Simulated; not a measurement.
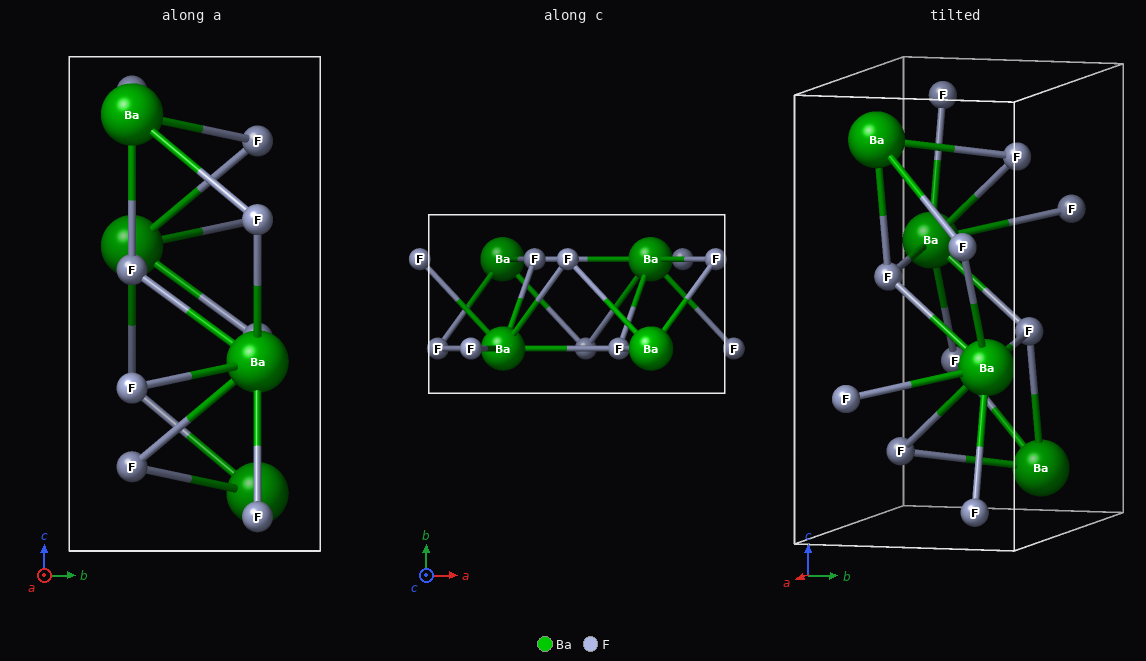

Crystal structure, ball-and-stick style, seen along the a axis, along the c axis and slightly off an axis. The edges of the conventional unit cell are marked.

Unit-cell dimensions: a = 6.714 Å, b = 4.053 Å, c = 7.979 Å, α = 90.00°, β = 90.00°, γ = 90.00°.

### What composition does the cell have?

BaF$_{2}$. The cell holds 4 Ba, 8 F, counting shared atoms by their share.

### Determine the space group.

Pnma (No. 62), with Ba on 4c, F on 4c and F on 4c.

### What kind of network do the bonds form?

The bonds build a three-dimensional framework.

It goes back to a structure listed in the Materials Project. Earlier steps of the study may have refined or changed the cell and positions. It was run through an electronic-structure code as a DFT input.

Cost: the run behind this (12 atoms in its input) needed 31 s (wall time) on one thread of Arm Neoverse V2. The host was shared, so the time is rough. The program was a development build.
